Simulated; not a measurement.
# A series of single points on PbS

System: PbS (I4/mmm, 2 atoms in the cell).
Method: DFT PBE, scalar-relativistic, plane waves, PAW, no spin polarisation.

The 6 runs differ only in the geometry, by a strain of the cell at fixed fractional positions. Against run 3, the strain is εxx = η and εyy = η. The structure derives from an entry of the Crystallography Open Database.

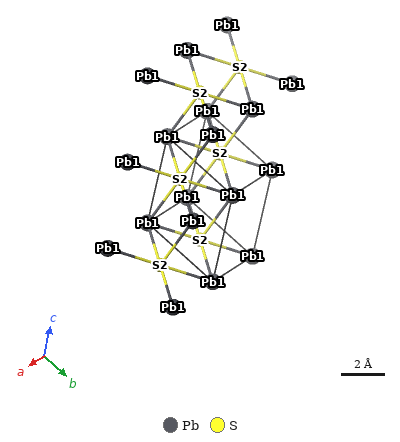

Figure 1. The structure of run 3 (ball-and-stick view of the reduced cell, repeated 2 × 1 × 2, seen slightly off an axis; atoms are numbered from 1 in the order of the input). An atom can appear more than once, as a periodic image.

### Input of run 3
```yaml
crystal:
  lattice:
    - [0.0, 2.93535, 2.965]
    - [2.93535, 0.0, 2.965]
    - [2.93535, 2.93535, 0.0]
  atoms:
    - { symbol: Pb, position: [0.0, 0.0, 0.0] }
    - { symbol: S, position: [0.5, 0.5, 0.5] }
basis:
  ecutwfc: 420
kpoints:
  mp_grid: { grid: [10, 10, 10] }
hamiltonian:
  xc: pbe
scf:
  occupations: { method: gaussian, width: 0.03 }
output:
  forces: true
  stress: true
  eigenvalues: true
```

Command:
```bash
dft run input.yaml --threads 1 --pin off --max-ram 2560MiB --backend cpu --events-out ev --progress --plain --runs-dir out
```

Run 5 differs from it as follows:
```diff
-    - [0.0, 2.93535, 2.965]
-    - [2.93535, 0.0, 2.965]
-    - [2.93535, 2.93535, 0.0]
+    - [0.0, 3.068775, 2.965]
+    - [3.068775, 0.0, 2.965]
+    - [3.068775, 3.068775, 0.0]
```

### Results, with one run withheld

| run | strain parameter η (%) | free energy per atom, from the lowest run given (meV) | pressure (GPa) | gap on the mesh (eV) |
| --- | --- | --- | --- | --- |
| 1 | −2.0202 | 50.04 | 6.77 | 0.08 |
| 2 | −1.0101 | 27.01 | 5.10 | 0.18 |
| 3 | 0.0000 | 10.72 | 3.61 | 0.27 |
| 4 | 4.0404 | 0.00 | −0.86 | 0.53 |
| 5 | 4.5455 | ? | ? | ? |
| 6 | 5.0505 | 8.16 | −1.68 | 0.58 |

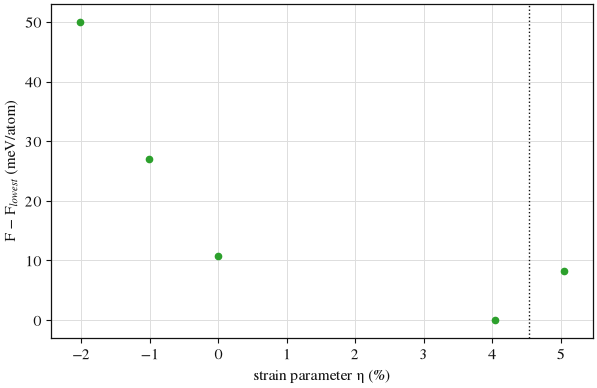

Figure 2. Free energy per atom of the runs given; the dotted line marks run 5.

What should run 5 give?

A cubic polynomial in the coordinate, fitted to the 5 runs given, misses them by at most 0.04 meV per atom. With x = η − 1.2121, it reads F = −1.0025 − 6.328 x + 2.6264 x² − 0.092828 x³ (meV per atom). At run 5 it gives 3.65 meV per atom, and the run itself gives 3.63. The fit has its minimum at η = 2.5055 %. The gap on the mesh goes, without turning, from 0.08 eV in run 1 to 0.58 eV in run 6; run 5 has 0.56 eV. These are gaps of this functional on this mesh, which can miss the band edges; they aren't the measured gap.

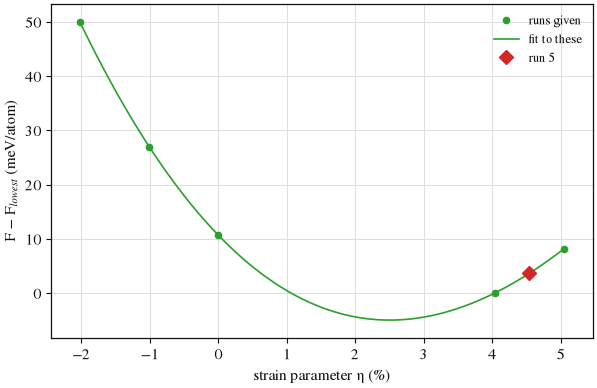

Figure 3. The fit and the withheld run.

### Output, shortened to warnings, some set-up lines, iterations and results (run 5)
```
Basis set: ecut = 420 eV, 1097 PW (Γ), exchange–correlation on 60×60×60 points (8 copies of the dense FFT grid, shifted against one another)
Symmetry: 16 space group operations
k-points: 102 of 1000
Initial density: superposition of atomic densities (neutral atoms: chi_scale 0, normalization atom), corrected by the library's trained network
[...]
SCF iter   1: F=—  HF=-12809.551675 eV  |F-HF|=—  |Δ(HF+E_count)|=         —  Δρ=1.17e-3  dr2=1.34e-3  ethr=1.77e-3  ⟨swp⟩=6.2  Hψ=8463  notcnv=0
SCF iter   2: F=—  HF=-12809.550338 eV  |F-HF|=—  |Δ(HF+E_count)|=   1.34e-3  Δρ=5.38e-4  dr2=1.70e-4  ethr=6.72e-6  ⟨swp⟩=2.0  Hψ=3317  notcnv=0
SCF iter   3: F=—  HF=-12809.550331 eV  |F-HF|=—  |Δ(HF+E_count)|=   7.26e-6  Δρ=1.72e-4  dr2=1.72e-5  ethr=8.49e-7  ⟨swp⟩=2.0  Hψ=2233  notcnv=0
SCF iter   4: F=—  HF=-12809.550327 eV  |F-HF|=—  |Δ(HF+E_count)|=   3.07e-6  Δρ=5.13e-5  dr2=1.50e-6  ethr=8.62e-8  ⟨swp⟩=2.3  Hψ=1810  notcnv=0
SCF iter   5: F=-12809.550328 eV  HF=-12809.550328 eV  |F-HF|=1.80e-9  |Δ(HF+E_count)|=   2.96e-7  Δρ=6.50e-6  dr2=1.82e-8  ethr=7.51e-9  ⟨swp⟩=2.1  Hψ=2287  notcnv=0
SCF iter   6: F=-12809.550328 eV  HF=-12809.550328 eV  |F-HF|=3.53e-10  |Δ(HF+E_count)|=   1.02e-8  Δρ=6.10e-7  dr2=7.40e-11  ethr=9.11e-11  ⟨swp⟩=2.1  Hψ=4928  notcnv=0
SCF 1 converged in 6 iterations: F = -12809.550328 eV  dr2 = 7.40e-11
SCF converged after 6 iterations
Free energy (F): -12809.550328 eV
Harris-Foulkes:  -12809.550328 eV  (|F-HF|=3.53e-10)
Internal energy: -12809.550328 eV  (E = F + TS)
E sigma→0 (E₀):  -12809.550328 eV
Fermi energy:    7.657432 eV
--- Per-component energies (eV) ---
  E_band       = -71.765471
  E_kinetic    = 391.806787
  E_local      = -1272.201791  (includes V_loc(G=0)·N_el)
  E_nonlocal   = 378.399111
  E_hartree    = 492.423114
  E_xc         = -317.792049
  E_vxc        = -219.477373  (∫ρ·V_xc dr)
  E_paw        = -11003.225088  (= ΣΔE_a)
  E_vpaw       = -335.138614  (= ΣTr[D̂ρ^β])
  E_aug_tail   = 0.000048  (compensation charges beyond the density's cutoff)
  E_ewald      = -1478.960460
  E_smearing   = -0.000000  (= −TS)
  E_closure    = -0.000000  (closes the sum)
  Σ components = -12809.550328   (vs F -12809.550328, Δ=0.00e0)
--- Forces (eV/Å), atoms counted from 1 ---
  atom   1  Pb    -0.00000000     0.00000000     0.00000000
  atom   2  S      0.00000000     0.00000000     0.00000000
  max |Σ_I F_I| component: 2.76e-30 eV/Å
--- Stress (GPa, compression-positive) ---
       -2.428504       0.000000       0.000000
        0.000000      -2.428504       0.000000
        0.000000       0.000000       1.006454
  P = ⅓ Tr σ = -1.2835 GPa (-12.835 kbar)
```

Notes: Spin–orbit coupling is left out, which matters for Pb.

Time and hardware: 6 timed runs behind this (PBE single point; inputs of 2 atoms) needed 6.6 to 7.2 s of wall time each (median 7.1 s), on one thread of Arm Neoverse N1. The hosts were shared, and the program was a development build.
